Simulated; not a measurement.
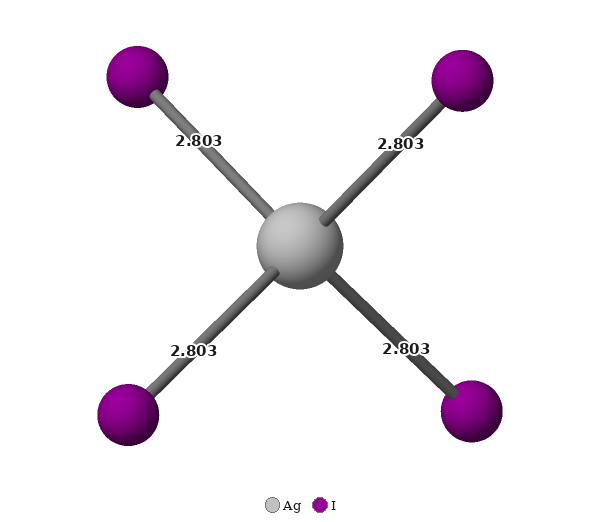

The surroundings of site Ag1 (at 0.000, 0.000, 0.000) in AgI in space group F-43m, with bond lengths in Å.

Source of the atomic positions: a calculation's input that goes back to an entry of the Crystallography Open Database (an earlier step may have relaxed or displaced it).

```
Ag I
1.0
     6.47300    0.00000    0.00000
     0.00000    6.47300    0.00000
     0.00000    0.00000    6.47300
Ag I
4 4
Direct
  0.00000 0.00000 0.00000
  0.00000 0.50000 0.50000
  0.50000 0.00000 0.50000
  0.50000 0.50000 0.00000
  0.25000 0.25000 0.25000
  0.25000 0.75000 0.75000
  0.75000 0.25000 0.75000
  0.75000 0.75000 0.25000
```

Bond valence s = exp((R0 − d)/b), R0 fitted to published crystal structures with b = 0.37 Å; R0 in Å: Ag+–I 2.343.

**Calculate the bond-valence sum of Ag1 from the bonds drawn.**

4 × 0.288 = 1.15 v.u., against a formal valence of 1: overbonded (bonds short for this ion) by 0.15.

**And over the whole structure?**

| site | x, y, z | formal valence | bond-valence sum | difference |
| --- | --- | --- | --- | --- |
| Ag1 | 0.000, 0.000, 0.000 | +1 | 1.15 | 0.15 |
| I1 | 0.250, 0.250, 0.250 | −1 | 1.15 | 0.15 |

These sums include all anions within 5 Å. The global instability index (root mean square of the differences over all atoms) is 0.15 v.u.: moderate strain, common in real structures. The cell was not relaxed for this table, and a volume that is off by a few per cent shifts all sums together.

The r2SCAN single point behind this (2 atoms in its input) took 12 s of wall time on one thread (processor not recorded). The command was `dft run input.yaml --threads 1 --pin off --max-ram 1228MiB --backend cpu --events-out ev --progress --plain --runs-dir out`. The program was a development build.
